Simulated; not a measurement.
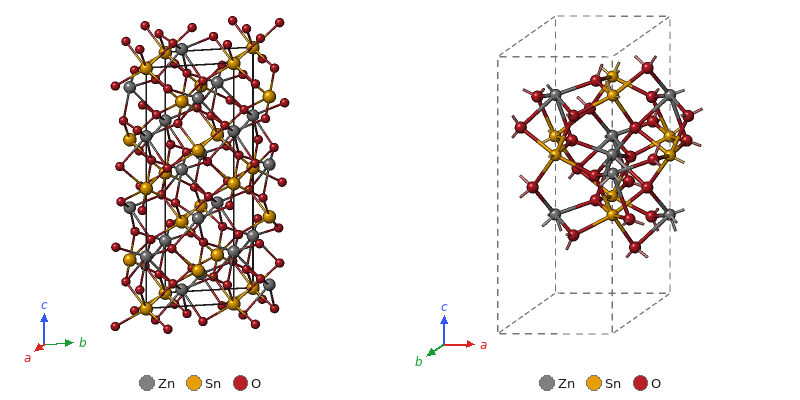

Left: the structure. Right: its underlying net. Nodes are coloured by element. Short stubs are edges that leave the cut-out.

System ZnSnO3 (space group R3c, No. 161); source of the atomic positions: the geometry relaxed with DFT LDA, scalar-relativistic, plane waves, PAW.

Bonds are taken as O–Sn below 2.4 Å and O–Zn below 2.6 Å. Simplification: prune 0- and 1-connected atoms, fold 2-connected ones into links.

The result is a binodal (4,6)-connected, three-periodic net: O is a 4-connected node; Zn and Sn are 6-connected nodes, in the ratio 3:2. It is the cor net, known from corundum. It is a single net, without interpenetration.

```json
{"node": "O", "links": "4", "point symbol": "4³·6³", "coordination sequence": "4 16 26 66 70 150 136 264 224 414"}
{"node": "Zn and Sn", "links": "6", "point symbol": "4⁶·6⁹", "coordination sequence": "6 13 39 46 105 101 204 178 336 277"}
```

Cost: the LDA cell relaxation behind this (10 atoms in its input) took 60 s of wall time on 2 threads of Arm Neoverse V1, with a peak memory of 0.46 GiB. The host was shared, so the time is rough. The program was a development build.
